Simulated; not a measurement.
# SrO: what the fields show

```
Sr O
1.0
     2.63404   -2.63404    0.00000
     2.63404    2.63404    0.00000
     0.00000    0.00000    4.88262
Sr O
2 2
Direct
  0.00000 0.00000 0.00000
  0.50000 0.50000 0.50000
  0.50000 0.50000 0.00000
  0.00000 0.00000 0.50000
```

Space group I4/mmm; changed on purpose from its base cell (strain +0.025 along x and y, -0.050 along z, atoms carried along); computed pressure about 4 GPa in this cell.

These are results of an electronic-structure code, DFT PBE, scalar-relativistic, plane waves, PAW, not measurements.

The density is the valence pseudo-density of a PAW calculation; it isn't the true density close to the nuclei.

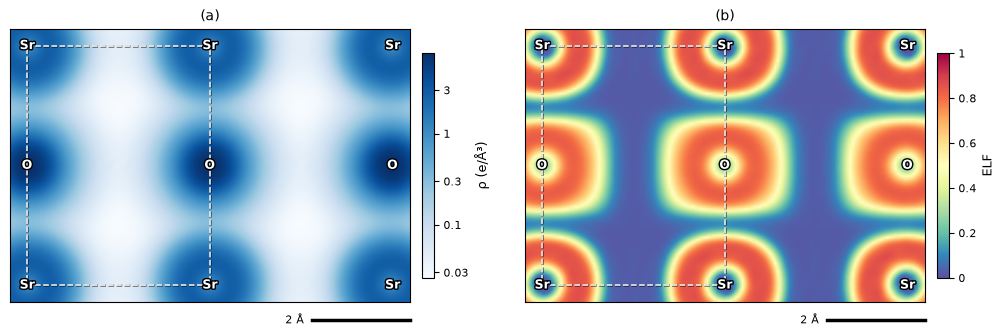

Figure 1. (a) valence charge density (pseudo); (b) electron localisation function on the (100) plane of the conventional cell.

Question: Describe what can be read from this map.

Answer: The section cuts through Sr and O sites.
Sr–O (2.44 Å): ρ is about 0.31 e/Å³ halfway; the ELF is about 0.10 at the midpoint; an ionic contact with no shared pair.
Between the atoms the lowest density in this plane is 0.03 e/Å³.
The features right at Sr lie inside the PAW spheres, where the map follows smoothed inner orbitals and isn't to be read closely.

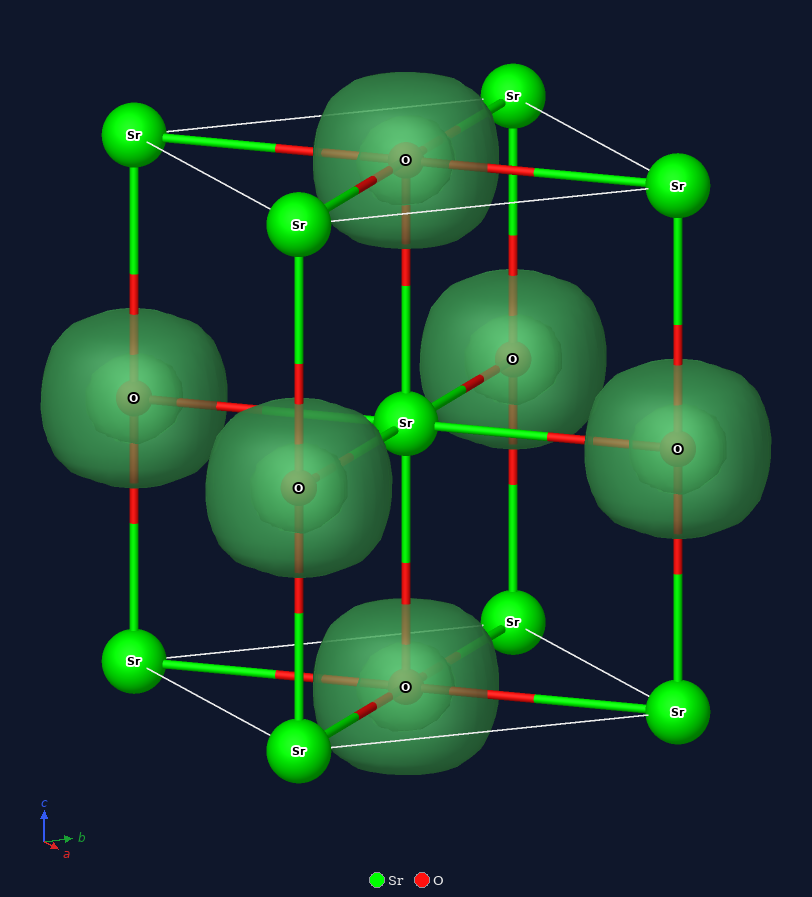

Figure 2. Isosurface of the electron localisation function at 0.75 (green), seen slightly off an axis. Core shells and regions of very low density are left out. Sticks mark near contacts.

Question: Describe the localisation domains.

Answer: The surface consists of two regions wrapped around O (the valence shell of each), counted in one cell of 4 atoms. Any copies at cell faces, edges or corners count once. Along the contacts the grid gives the following. Sr–O (2.63 Å): the ELF is about 0.10 at the midpoint (an ionic contact with no shared pair).

Question: Does the calculation give a band gap?

Answer: It is gapped, with a Kohn–Sham gap of 2.9 eV on the k-point mesh, an upper bound to the gap of this method.

Run time: the PBE single point behind this (2 atoms in its input) needed 2 s on one thread of Arm Neoverse V1, with a peak memory of 0.28 GiB. Launch command: `dft run input.yaml --threads 1 --pin off --max-ram 2560MiB --backend cpu --events-out ev --progress --plain --runs-dir out`. The host was shared with other jobs. The program was a development build.
